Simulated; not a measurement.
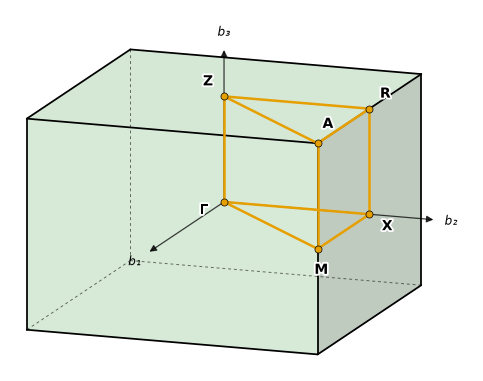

For InGaAs₂, the end point of a relaxation with the program, DFT, PBEsol, plane waves, PAW: the first Brillouin zone and its special points. Symmetry computed with spglib at a tolerance of 0.002 Å; standard conventional cell.

Space group P-4m2, No. 115; a = 4.150 Å, b = 4.150 Å, c = 5.894 Å, α = 90.00°, β = 90.00°, γ = 90.00°.

Labels and path follow the convention of Hinuma et al. (2017), as computed by seekpath; the arrows show the directions of the reciprocal primitive vectors b₁, b₂, b₃, in which coordinates are given; lengths include the factor 2π.

Q: List the special points with their coordinates and distances from Γ.

A:
| point | k₁ | k₂ | k₃ | length of k (1/Å) |
| --- | --- | --- | --- | --- |
| Γ | 0 | 0 | 0 | 0.000 |
| Z | 0 | 0 | 1/2 | 0.533 |
| M | 1/2 | 1/2 | 0 | 1.071 |
| A | 1/2 | 1/2 | 1/2 | 1.196 |
| R | 0 | 1/2 | 1/2 | 0.926 |
| X | 0 | 1/2 | 0 | 0.757 |

Q: What is the zone's volume?

A: (2π)³ over the primitive cell's volume of 101.51 Å³: 2.44 Å⁻³.

A run of the PBEsol relaxation behind this (4 atoms in its input) took 25 s of wall time on 2 threads of Arm Neoverse V1, with a peak memory of 0.41 GiB. The host was shared with other jobs. The program was a development build.
